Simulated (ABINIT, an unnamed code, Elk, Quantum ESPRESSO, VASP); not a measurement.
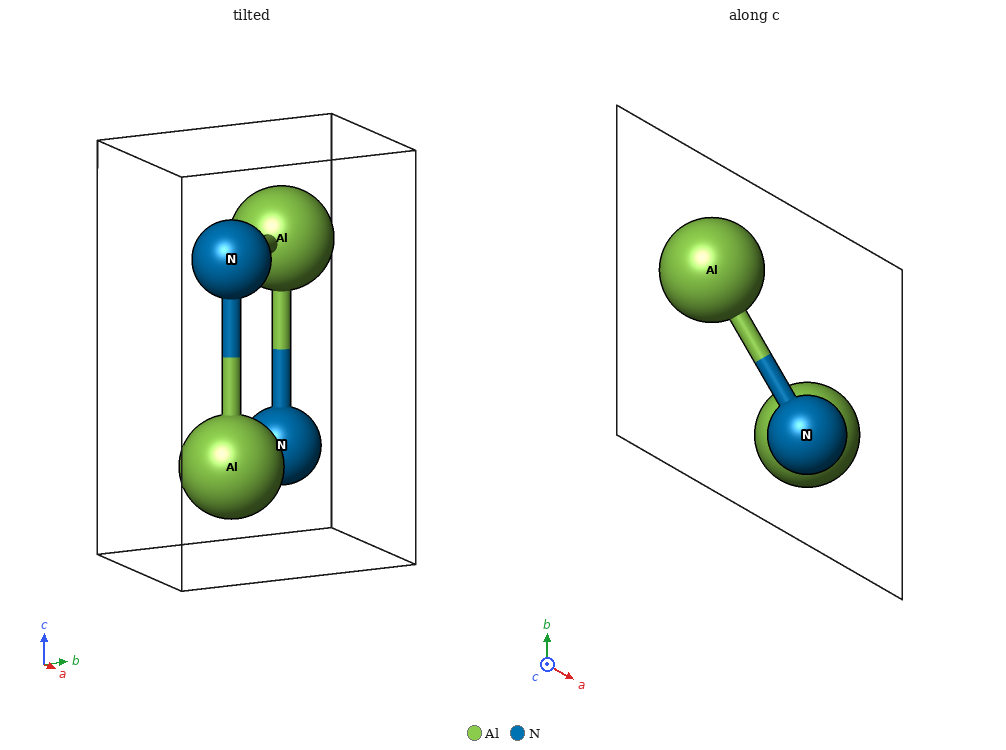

AlN, space group P6₃/mmc (No. 194), a = 3.312 Å, b = 3.312 Å, c = 4.188 Å, α = 90.00°, β = 90.00°, γ = 120.00° (9.95 Å³/atom). View slightly off an axis and along the c axis, drawn as a ball-and-stick model. The outline marks the conventional unit cell. The cell is a structure listed in the Materials Project. Other forms of this composition are known.

The cell was scaled uniformly, at fixed shape and fractional positions, in five programs or potential sets. Alike in all runs: functional PBE; k mesh 9 × 9 × 7 on the run's cell of 4 atoms; occupations fermi-dirac, width 0.05 eV; no spin polarisation; no spin-orbit coupling.

Energies from ABINIT (JTH PAW PBE v2.0):

```tsv
volume (Å³/atom)	E − E(lowest point) (meV/atom)
9.349	28.10
9.548	12.56
9.747	3.40
9.946	0.00
10.145	1.82
10.344	8.32
10.543	19.19
```

Fit a third-order Birch-Murnaghan equation of state to these points.

Answer. V0 = 9.97 Å³/atom, B0 = 208 GPa and B0′ = 3.9. V0 lies 0.3 % above the volume of the cell as given.

The same fit in all programs:

```tsv
program	V0 (Å³/atom)	B0 (GPa)	B0′
ABINIT (JTH PAW PBE v2.0)	9.97	208	3.9
Quantum ESPRESSO (SSSP 1.3 efficiency)	9.97	208	4.0
unnamed-code LAPW (all-electron)	?	?	?
Elk (all-electron)	9.96	206	3.9
VASP (PBE potentials, release 64 Al, N)	9.95	207	4.0
```

Estimate the row of unnamed-code LAPW (all-electron).

Answer. V0 = 9.96 Å³/atom, B0 = 206 GPa and B0′ = 3.9. The other rows span 9.95 to 9.97 Å³/atom and 206 to 208 GPa.

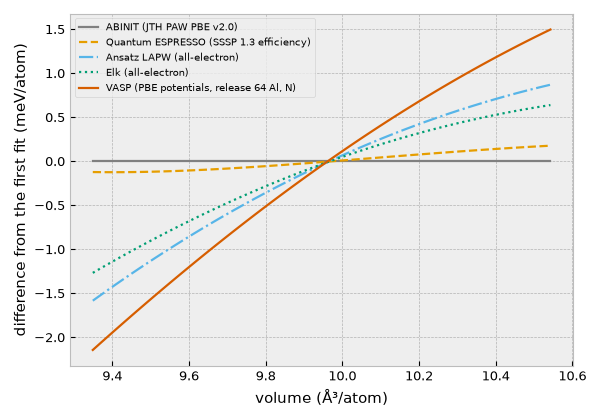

Each fitted curve, counted from its own minimum, less that of ABINIT (JTH PAW PBE v2.0). With one functional throughout, the spread comes from potentials, basis sets and numerical settings; B0′ is uncertain by a few tenths over so narrow a range.

Caveat: the cell was scaled at fixed shape and fractional positions, which overstates the stiffness of a crystal with free parameters, most of all of layers and chains.

Run times:

- ABINIT: started by `abinit run.abi > log 2>&1`.
- Quantum ESPRESSO: started by `OMP_NUM_THREADS=1 pw.x -in pw.in > pw.out`.
- unnamed code: 63 s of wall time on 2 threads of an Intel Xeon Platinum 8259CL (Skylake/Cascade Lake).
- Elk: started by `OMP_NUM_THREADS=4 elk`.
- VASP: started by `mpirun -np 1 vasp_std > vasp.out`.

Time is that of a single run on a shared host, so it is rough; covers the whole scan over volumes. The unnamed code was a development build. Quantum ESPRESSO was version 7.5.
